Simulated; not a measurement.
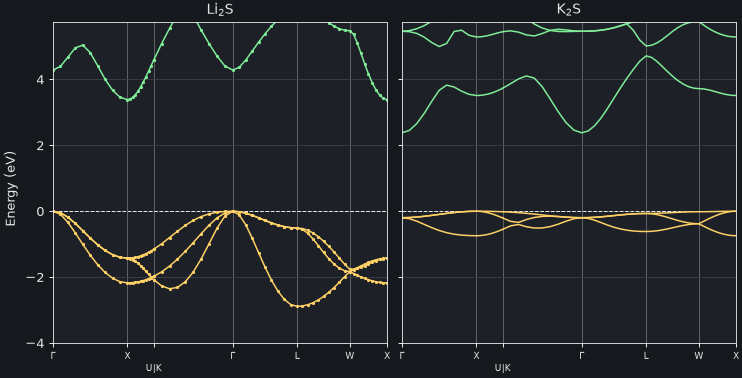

Band structures of two compounds with space group Fm-3m and 3 atoms in the cell that differ in one element, each in its own cell. Zero is the valence-band top, or the Fermi level for a metal. Level of theory: DFT, PBE, plane waves, PAW, no spin polarisation.

> What does putting K in place of Li do to the gap?

Gaps along the path: Li₂S 3.39 eV (indirect), at 15.4 Å³ per atom; K₂S 2.38 eV (indirect), at 33.8 Å³ per atom. Going from Li to the heavier K narrows the gap by 1.01 eV.

Of two timed runs behind this (PBE band structure; inputs of 3 atoms), the shorter took 0.98 s of wall time and the longer 1.6 s, on 2 threads (processor not recorded). The program was a development build.
